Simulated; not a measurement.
## Mo8Si16B: nudged elastic band (part 1 of 3)

The run: nudged elastic band of Mo8Si16B (defect cell, 25 atoms in the cell). Method and program: DFT PBE, scalar-relativistic, plane waves, PAW, no spin polarisation.

The structure derives from an entry of the Crystallography Open Database. It belongs to a series of runs on one base structure; here: climbing-image band for the jump of B by 2.27 A. Figures and captions count atoms from 1; the log counts them from 0 in places.

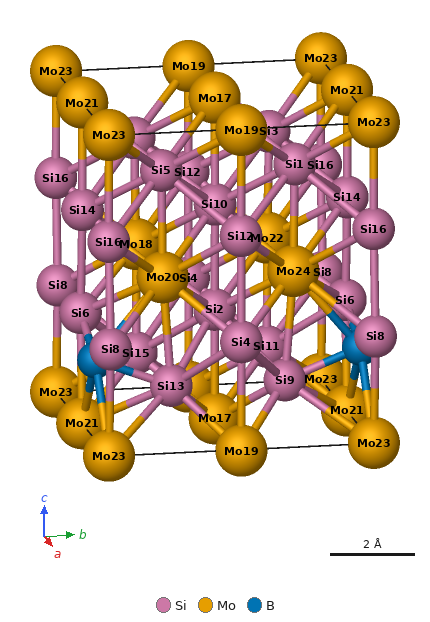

The starting structure (ball-and-stick view of the cell of the calculation, seen slightly off an axis; atoms are numbered from 1 in the order of the input).

The input:
```yaml
crystal:
  lattice:
    - [-6.4336947495, 0.0, 0.0]
    - [0.0, -6.4336947495, 0.0]
    - [0.0, 0.0, 7.873019934]
  atoms:
    - { symbol: Si, position: [0.7500001828, 0.7516638873, 0.8311272474] }
    - { symbol: Si, position: [0.4962370052, 0.5000013609, 0.3370878046] }
    - { symbol: Si, position: [0.2499994045, 0.7546793204, 0.8334540531] }
    - { symbol: Si, position: [0.0037632472, 0.500001015, 0.3370879331] }
    - { symbol: Si, position: [0.7499998172, 0.2483357258, 0.8311273323] }
    - { symbol: Si, position: [0.4645910491, 2.8868e-06, 0.3409302122] }
    - { symbol: Si, position: [0.2500008175, 0.2453182598, 0.8334537433] }
    - { symbol: Si, position: [1.0354093064, 1.0000033825, 0.3409302008] }
    - { symbol: Si, position: [0.7500003263, 0.7145830699, 0.1590719211] }
    - { symbol: Si, position: [0.5046796873, 0.5000000288, 0.6665459469] }
    - { symbol: Si, position: [0.2499993924, 0.7462386217, 0.1629114221] }
    - { symbol: Si, position: [-0.0046793469, 0.4999997147, 0.6665460062] }
    - { symbol: Si, position: [0.7499997303, 0.2854143355, 0.1590727428] }
    - { symbol: Si, position: [0.5016656019, -6.186e-07, 0.6688720585] }
    - { symbol: Si, position: [0.2500003233, 0.2537600832, 0.1629108867] }
    - { symbol: Si, position: [0.998334592, 1.0000002572, 0.6688719793] }
    - { symbol: Mo, position: [0.4975505052, 0.4999995872, -0.0021401258] }
    - { symbol: Mo, position: [0.2500006889, 0.2524472064, 0.5021395828] }
    - { symbol: Mo, position: [0.0024493425, 0.4999982363, -0.0021402971] }
    - { symbol: Mo, position: [0.7499992714, 0.2532904414, 0.4977952076] }
    - { symbol: Mo, position: [0.4967108142, -8.156e-07, 0.0022042445] }
    - { symbol: Mo, position: [0.2499996832, 0.7475528234, 0.5021391032] }
    - { symbol: Mo, position: [0.0032894127, 0.9999999712, 0.0022039952] }
    - { symbol: Mo, position: [0.7500010291, 0.7467073407, 0.4977961884] }
    - { symbol: B, position: [0.7500001338, -3.4185e-06, 0.2499888004] }
basis:
  ecutwfc: 420
  xc_grid: 2
kpoints:
  mp_grid: { grid: [4, 4, 3], shift: [0.5, 0.5, 0.0] }
hamiltonian:
  xc: pbe
scf:
  occupations: { method: gaussian, width: 0.1 }
output:
  forces: true
neb:
  images: 5
  f_tol: 0.05
  max_iterations: 70
  order_check: false
  final_atoms:
    - { symbol: Si, position: [0.7516642742, 0.7499998172, 0.8311273323] }
    - { symbol: Si, position: [0.4999986391, 0.4962370052, 0.3370878046] }
    - { symbol: Si, position: [0.2483361127, 0.7500001828, 0.8311272474] }
    - { symbol: Si, position: [-2.8868e-06, 0.4645910491, 0.3409302122] }
    - { symbol: Si, position: [0.7546817402, 0.2500008175, 0.8334537433] }
    - { symbol: Si, position: [0.499998985, 0.0037632472, 0.3370879331] }
    - { symbol: Si, position: [0.2453206796, 0.2499994045, 0.8334540531] }
    - { symbol: Si, position: [0.9999966175, 1.0354093064, 0.3409302008] }
    - { symbol: Si, position: [0.7145856645, 0.7499997303, 0.1590727428] }
    - { symbol: Si, position: [0.4999999712, 0.5046796873, 0.6665459469] }
    - { symbol: Si, position: [0.2854169301, 0.7500003263, 0.1590719211] }
    - { symbol: Si, position: [6.186e-07, 0.5016656019, 0.6688720585] }
    - { symbol: Si, position: [0.7462399168, 0.2500003233, 0.1629108867] }
    - { symbol: Si, position: [0.5000002853, -0.0046793469, 0.6665460062] }
    - { symbol: Si, position: [0.2537613783, 0.2499993924, 0.1629114221] }
    - { symbol: Si, position: [0.9999997428, 0.998334592, 0.6688719793] }
    - { symbol: Mo, position: [0.5000004128, 0.4975505052, -0.0021401258] }
    - { symbol: Mo, position: [0.2524471766, 0.2499996832, 0.5021391032] }
    - { symbol: Mo, position: [8.156e-07, 0.4967108142, 0.0022042445] }
    - { symbol: Mo, position: [0.7475527936, 0.2500006889, 0.5021395828] }
    - { symbol: Mo, position: [0.5000017637, 0.0024493425, -0.0021402971] }
    - { symbol: Mo, position: [0.2532926593, 0.7500010291, 0.4977961884] }
    - { symbol: Mo, position: [2.88e-08, 1.0032894127, 0.0022039952] }
    - { symbol: Mo, position: [0.7467095586, 0.7499992714, 0.4977952076] }
    - { symbol: B, position: [1.0000034185, -0.2499998662, 0.2499888004] }
```

Run as:
```bash
dft run input.yaml --threads 4 --pin off --max-ram 10240MiB --backend cpu --events-out ev --progress --plain --runs-dir out
```

Log:
```
Warning: neb: disabling space-group detection — the band's intermediate images generally break the endpoint symmetry, so no spatial operation reduces the k-mesh or symmetrises the density, except that a semilocal band can use its path's symmetry ahead of convergence; time reversal is kept, so that k and −k are solved as one point where they differ and the mesh holds both, and exact exchange and, on two spinor components, a DFT+U term hold to it where the run has them: on two components no moment then forms, and a state that bears one, which a typed moment (crystal.atoms[].spin; refused beside efield: under a hybrid functional) reaches, can lie lower, under hf by electronvolts; crystal.symmetry.detect: false (a key that needs symmetry detection or time reversal refuses this as the deck is read) with time_reversal: false beside it drops time reversal too
Engine: dft, x86_64-unknown-linux-gnu
Pseudopotentials: kind: paw
Pseudopotential: Si, paw, valence charge 4, recommended cutoff 420 eV (normal), Si.paw
Pseudopotential: Mo, paw, valence charge 14, recommended cutoff 420 eV (normal), Mo.paw
Pseudopotential: B, paw, valence charge 3, recommended cutoff 420 eV (normal), B.paw
Functional definition: PBE
  parameter kappa = 0.804
  parameter beta = 0.06672455060314922
  exchange = pbe_x(kappa = kappa, mu = beta*pi^2/3)
  correlation = pbe_c(beta = beta)
parallel-image band execution: 4 concurrent image workers
NEB image 0
Crystal: 25 atoms, lattice volume = 325.883 Å³
Basis set: ecut = 420 eV, 6335 PW (Γ), exchange–correlation on 90×90×108 points (8 copies of the dense FFT grid, shifted against one another)
Bands: 115, of which v1, the nominal top of the filled ones, is band 90 counted from 1 (89 counted from 0)
Symmetry: 1 space group operations
k-points: 24 of 48 (time reversal used)
Non-local potential: Si, projectors of the file, l = 0: 2, l = 1: 2, l = 2: 2
Non-local potential: Mo, projectors of the file, l = 0: 3, l = 1: 2, l = 2: 2, l = 3: 1
Non-local potential: B, projectors of the file, l = 0: 2, l = 1: 2, l = 2: 1
PAW form: soft (Blöchl's): semilocal exchange-correlation on the pseudo side does not see the compensation charge
PAW one-centre angular grid: Si, 110 points (default); XC on 64 Gauss nodes
PAW one-centre angular grid: Mo, 590 points (default); XC on 64 Gauss nodes
PAW one-centre angular grid: B, 110 points (default); XC on 64 Gauss nodes
Initial density: superposition of atomic densities (neutral atoms: chi_scale 0, normalization atom), corrected by the library's trained network
Initial wavefunctions: pseudopotential atomic-orbital guess
Functional: x = pbe(κ = 0.804, μ = 0.2195149727645171), c = pbe(β = 0.06672455060314922)
SCF iter   1: F=—  HF=-49986.037292 eV  |F-HF|=—  |Δ(HF+E_count)|=         —  Δρ=6.04e-3  dr2=1.77e-1  ethr=1.77e-3  ⟨swp⟩=7.5  Hψ=11959  notcnv=0
preconditioner: auto → Kerker (q_TF=auto, 2.469 Å⁻¹)  [metal: Δε(μ)=0.020 eV  Ē_g=7.325 eV  σ=0.100 eV  W_gap=0.11  n_scr=82 (ndim 8)  ℏωp=22.1 eV  f_vac=0.000  D(μ)=9.77/eV (n_scr^D=80)]
SCF iter   2: F=—  HF=-49986.023658 eV  |F-HF|=—  |Δ(HF+E_count)|=   1.36e-2  Δρ=3.26e-3  dr2=5.67e-2  ethr=9.88e-5  ⟨swp⟩=1.0  Hψ=3192  notcnv=0
SCF iter   3: F=—  HF=-49986.016657 eV  |F-HF|=—  |Δ(HF+E_count)|=   7.00e-3  Δρ=4.79e-4  dr2=1.11e-3  ethr=3.17e-5  ⟨swp⟩=2.0  Hψ=3056  notcnv=0
SCF iter   4: F=—  HF=-49986.016429 eV  |F-HF|=—  |Δ(HF+E_count)|=   2.28e-4  Δρ=1.36e-4  dr2=1.09e-4  ethr=6.21e-7  ⟨swp⟩=2.0  Hψ=3586  notcnv=0
SCF iter   5: F=—  HF=-49986.016408 eV  |F-HF|=—  |Δ(HF+E_count)|=   2.16e-5  Δρ=3.14e-5  dr2=3.07e-6  ethr=6.11e-8  ⟨swp⟩=2.2  Hψ=3679  notcnv=0
SCF iter   6: F=—  HF=-49986.016521 eV  |F-HF|=—  |Δ(HF+E_count)|=   1.13e-4  Δρ=5.67e-6  dr2=8.78e-8  ethr=5.59e-11  ⟨swp⟩=3.0  Hψ=11043  notcnv=0
SCF iter   7: F=-49986.016521 eV  HF=-49986.016521 eV  |F-HF|=6.69e-10  |Δ(HF+E_count)|=   2.37e-9  Δρ=7.92e-7  dr2=1.81e-9  ethr=4.91e-11  ⟨swp⟩=2.0  Hψ=7434  notcnv=0
SCF 1 converged in 7 iterations: F = -49986.016521 eV  dr2 = 1.81e-9
  greatest PAW one-centre occupation: 0.998 electrons in one spin orbital (limit 2), on the Mo atom at site 16 (counted from 0), in its partial waves of l = 0
NSCF: frozen V_eff on 24 k-points
NEB image 6
SCF iter   1: F=—  HF=-49986.037284 eV  |F-HF|=—  |Δ(HF+E_count)|=         —  Δρ=6.04e-3  dr2=1.77e-1  ethr=1.77e-3  ⟨swp⟩=7.4  Hψ=11981  notcnv=0
SCF iter   2: F=—  HF=-49986.023655 eV  |F-HF|=—  |Δ(HF+E_count)|=   1.36e-2  Δρ=3.26e-3  dr2=5.66e-2  ethr=9.88e-5  ⟨swp⟩=1.0  Hψ=3192  notcnv=0
SCF iter   3: F=—  HF=-49986.016652 eV  |F-HF|=—  |Δ(HF+E_count)|=   7.00e-3  Δρ=4.79e-4  dr2=1.11e-3  ethr=3.16e-5  ⟨swp⟩=2.0  Hψ=3056  notcnv=0
SCF iter   4: F=—  HF=-49986.016423 eV  |F-HF|=—  |Δ(HF+E_count)|=   2.29e-4  Δρ=1.36e-4  dr2=1.09e-4  ethr=6.22e-7  ⟨swp⟩=2.0  Hψ=3586  notcnv=0
SCF iter   5: F=—  HF=-49986.016402 eV  |F-HF|=—  |Δ(HF+E_count)|=   2.10e-5  Δρ=3.14e-5  dr2=3.08e-6  ethr=6.12e-8  ⟨swp⟩=2.0  Hψ=3673  notcnv=0
SCF iter   6: F=—  HF=-49986.016521 eV  |F-HF|=—  |Δ(HF+E_count)|=   1.18e-4  Δρ=5.67e-6  dr2=8.80e-8  ethr=5.59e-11  ⟨swp⟩=3.0  Hψ=11044  notcnv=0
SCF iter   7: F=-49986.016521 eV  HF=-49986.016521 eV  |F-HF|=6.69e-10  |Δ(HF+E_count)|=   2.36e-9  Δρ=7.92e-7  dr2=1.80e-9  ethr=4.91e-11  ⟨swp⟩=2.0  Hψ=7384  notcnv=0
SCF 2 converged in 7 iterations: F = -49986.016521 eV  dr2 = 1.80e-9
[... from here on the iterations of each SCF are left out, up to the last one ...]
NSCF: frozen V_eff on 24 k-points
NEB end point (image 0): max|allowed force component| = 1.822e-2 eV/Å (the criterion of neb.relax_end_points is 1.000e-2)
NEB end point (image 6): max|allowed force component| = 1.822e-2 eV/Å (the criterion of neb.relax_end_points is 1.000e-2)
NEB image 1
preconditioner: auto → Kerker (q_TF=auto, 2.469 Å⁻¹)  [metal: Δε(μ)=0.034 eV  Ē_g=7.309 eV  σ=0.100 eV  W_gap=0.18  n_scr=82 (ndim 8)  ℏωp=22.1 eV  f_vac=0.000  D(μ)=8.02/eV (n_scr^D=48)]
SCF 3 converged in 7 iterations: F = -49984.522757 eV  dr2 = 4.28e-9
NEB image 2
preconditioner: auto → Kerker (q_TF=auto, 2.469 Å⁻¹)  [metal: Δε(μ)=0.034 eV  Ē_g=7.283 eV  σ=0.100 eV  W_gap=0.19  n_scr=82 (ndim 8)  ℏωp=22.1 eV  f_vac=0.000  D(μ)=5.65/eV (n_scr^D=28)]
SCF 4 converged in 7 iterations: F = -49980.907644 eV  dr2 = 1.07e-8
NEB image 3
preconditioner: auto → Kerker (q_TF=auto, 2.469 Å⁻¹)  [metal: Δε(μ)=0.073 eV  Ē_g=7.271 eV  σ=0.100 eV  W_gap=0.39  n_scr=82 (ndim 8)  ℏωp=22.1 eV  f_vac=0.000  D(μ)=3.36/eV (n_scr^D=14)]
SCF 5 converged in 7 iterations: F = -49978.781571 eV  dr2 = 2.45e-8
NEB image 4
preconditioner: auto → Kerker (q_TF=auto, 2.469 Å⁻¹)  [metal: Δε(μ)=0.034 eV  Ē_g=7.283 eV  σ=0.100 eV  W_gap=0.19  n_scr=82 (ndim 8)  ℏωp=22.1 eV  f_vac=0.000  D(μ)=5.64/eV (n_scr^D=28)]
SCF 6 converged in 7 iterations: F = -49980.907796 eV  dr2 = 1.07e-8
NEB image 5
SCF 7 converged in 7 iterations: F = -49984.522883 eV  dr2 = 4.25e-9
NEB iter   1: max|band force component| = 1.111e1 eV/Å  barrier→ = 7.2350 eV  barrier← = 7.2350 eV  Δτ_max = 0.1357 Å  (49 SCF iters)
NEB image 1
Initial density: handed on by an earlier stage of this run
Initial wavefunctions: those handed on with the density
preconditioner: auto → Kerker (q_TF=auto, 2.469 Å⁻¹)  [metal: Δε(μ)=0.033 eV  Ē_g=7.302 eV  σ=0.100 eV  W_gap=0.18  n_scr=82 (ndim 8)  ℏωp=22.1 eV  f_vac=0.000  D(μ)=8.64/eV (n_scr^D=64)]
SCF 8 converged in 6 iterations: F = -49985.225903 eV  dr2 = 7.58e-8
NEB image 2
preconditioner: auto → Kerker (q_TF=auto, 2.469 Å⁻¹)  [metal: Δε(μ)=0.051 eV  Ē_g=7.270 eV  σ=0.100 eV  W_gap=0.28  n_scr=82 (ndim 8)  ℏωp=22.1 eV  f_vac=0.000  D(μ)=7.16/eV (n_scr^D=40)]
SCF 9 converged in 7 iterations: F = -49983.348515 eV  dr2 = 1.15e-8
NEB image 3
preconditioner: auto → Kerker (q_TF=auto, 2.469 Å⁻¹)  [metal: Δε(μ)=0.068 eV  Ē_g=7.254 eV  σ=0.100 eV  W_gap=0.35  n_scr=82 (ndim 8)  ℏωp=22.1 eV  f_vac=0.000  D(μ)=6.42/eV (n_scr^D=36)]
SCF 10 converged in 7 iterations: F = -49982.370287 eV  dr2 = 2.47e-8
NEB image 4
SCF 11 converged in 7 iterations: F = -49983.348630 eV  dr2 = 1.15e-8
NEB image 5
SCF 12 converged in 6 iterations: F = -49985.226010 eV  dr2 = 7.58e-8
NEB iter   2: max|band force component| = 4.731e0 eV/Å  barrier→ = 3.6462 eV  barrier← = 3.6462 eV  Δτ_max = 0.1041 Å  (33 SCF iters)
[... from here on the SCF iterations and repeated set-up lines of each step are left out, up to the last step ...]
NEB image 1
SCF 13 converged in 6 iterations: F = -49985.482909 eV  dr2 = 4.14e-8
NEB image 2
SCF 14 converged in 6 iterations: F = -49984.133573 eV  dr2 = 9.62e-8
NEB image 3
SCF 15 converged in 7 iterations: F = -49983.407334 eV  dr2 = 4.73e-9
NEB image 4
SCF 16 converged in 6 iterations: F = -49984.133695 eV  dr2 = 9.61e-8
NEB image 5
SCF 17 converged in 6 iterations: F = -49985.483010 eV  dr2 = 4.14e-8
NEB iter   3: max|band force component| = 1.359e0 eV/Å  barrier→ = 2.6092 eV  barrier← = 2.6092 eV  Δτ_max = 0.0501 Å  (31 SCF iters)
NEB image 1
SCF 18 converged in 6 iterations: F = -49985.493547 eV  dr2 = 1.59e-8
NEB image 2
SCF 19 converged in 6 iterations: F = -49984.234910 eV  dr2 = 4.31e-8
NEB image 3
SCF 20 converged in 6 iterations: F = -49983.551800 eV  dr2 = 4.68e-8
NEB image 4
SCF 21 converged in 6 iterations: F = -49984.235032 eV  dr2 = 4.31e-8
NEB image 5
SCF 22 converged in 6 iterations: F = -49985.493647 eV  dr2 = 1.59e-8
NEB iter   4: max|band force component| = 3.194e-1 eV/Å  barrier→ = 2.4647 eV  barrier← = 2.4647 eV  CI = image 3  Δτ_max = 0.0219 Å  (30 SCF iters)
NEB image 1
SCF 23 converged in 6 iterations: F = -49985.497722 eV  dr2 = 1.08e-9
NEB image 2
SCF 24 converged in 6 iterations: F = -49984.248070 eV  dr2 = 3.80e-9
NEB image 3
SCF 25 converged in 6 iterations: F = -49983.573630 eV  dr2 = 6.62e-9
NEB image 4
SCF 26 converged in 6 iterations: F = -49984.248121 eV  dr2 = 3.79e-9
NEB image 5
SCF 27 converged in 6 iterations: F = -49985.497794 eV  dr2 = 1.08e-9
NEB iter   5: max|band force component| = 7.307e-2 eV/Å  barrier→ = 2.4429 eV  barrier← = 2.4429 eV  CI = image 3  Δτ_max = 0.0042 Å  (30 SCF iters)
NEB image 1
preconditioner: auto → Kerker (q_TF=auto, 2.469 Å⁻¹)  [metal: Δε(μ)=0.044 eV  Ē_g=7.301 eV  σ=0.100 eV  W_gap=0.24  n_scr=82 (ndim 8)  ℏωp=22.1 eV  f_vac=0.000  D(μ)=9.30/eV (n_scr^D=64)]
SCF 28 converged in 6 iterations: F = -49985.498222 eV  dr2 = 8.94e-11
NEB image 2
preconditioner: auto → Kerker (q_TF=auto, 2.469 Å⁻¹)  [metal: Δε(μ)=0.026 eV  Ē_g=7.265 eV  σ=0.100 eV  W_gap=0.15  n_scr=82 (ndim 8)  ℏωp=22.1 eV  f_vac=0.000  D(μ)=7.97/eV (n_scr^D=40)]
SCF 29 converged in 6 iterations: F = -49984.248556 eV  dr2 = 1.43e-10
NEB image 3
preconditioner: auto → Kerker (q_TF=auto, 2.469 Å⁻¹)  [metal: Δε(μ)=0.065 eV  Ē_g=7.253 eV  σ=0.100 eV  W_gap=0.34  n_scr=82 (ndim 8)  ℏωp=22.1 eV  f_vac=0.000  D(μ)=6.77/eV (n_scr^D=36)]
SCF 30 converged in 6 iterations: F = -49983.575305 eV  dr2 = 2.31e-10
```

The PBE path search behind this (25 atoms in its input) took 8.2 min of wall time on 4 threads of Intel Xeon 6975P-C (Granite Rapids), with a peak memory of 4.1 GiB. The host was shared, and the program was a development build.
